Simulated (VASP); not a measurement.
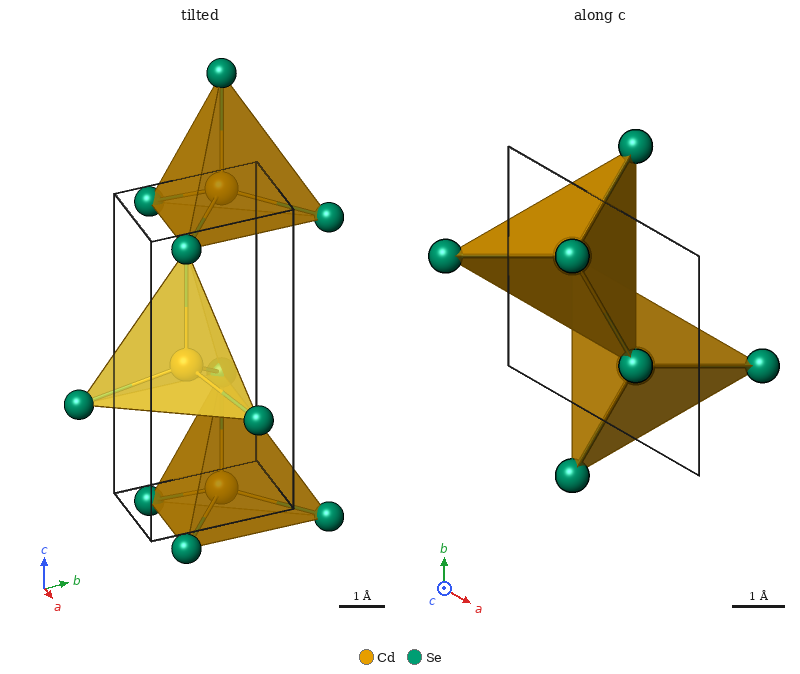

CdSe, wurtzite, space group P6₃mc (No. 186), a = 4.300 Å, b = 4.300 Å, c = 7.020 Å, α = 90.00°, β = 90.00°, γ = 120.00°. Shown here is a polyhedral view of the crystal, taken slightly off an axis and along the c axis. The frame is the conventional unit cell; atoms at its boundary are shown with their periodic copies. Some neighbours outside the box are added. This one geometry was run with four functionals. The cell is a structure as deposited in the Crystallography Open Database.

Alike in all runs: VASP 6.6.1; cutoff 520 eV; k mesh 6 × 6 × 3 on the run's cell of 4 atoms; occupations fermi-dirac, width 0.02 eV; no spin polarisation; no spin-orbit coupling. LDA runs use LDA potentials, the others PBE ones.

```tsv
level	pressure (GPa)	gap (eV)
r2SCAN	1.9	1.19
PBE	3.3	0.70
PBEsol	0.5	0.58
LDA	?	?
```

Question: What does LDA give?

Answer: Pressure -1.4 GPa; gap 0.46 eV. That is the lowest pressure of all.

Question: Order the levels by the equilibrium volume that these pressures point to, smallest first.

Answer: LDA (-1.4 GPa), PBEsol (0.5 GPa), r2SCAN (1.9 GPa), PBE (3.3 GPa). A higher pressure at one volume points to a larger equilibrium volume, as long as the bulk moduli are alike; rows a few tenths of a GPa apart can't be told apart.

Gaps are the least found on the k-mesh, which misses some points of high symmetry; where the band edges lie there, the true gap is smaller, at times by an eV.

Caveat: rows whose functional differs from that of their potentials carry a shift in pressure and volume, which can reorder them; semilocal functionals give gaps below the measured ones.

Wall time of the runs with 4 atoms in the input: LDA single point, 15 s; PBEsol single point, 17 s; PBE single point, 21 s; r2SCAN single point, 76 s. They ran on 4 MPI ranks of AMD EPYC 7R13 (Zen 3). Launch command: `mpirun -np 4 vasp_std > vasp.out`. This isn't a like-for-like benchmark. The hosts were shared, so the times are rough.
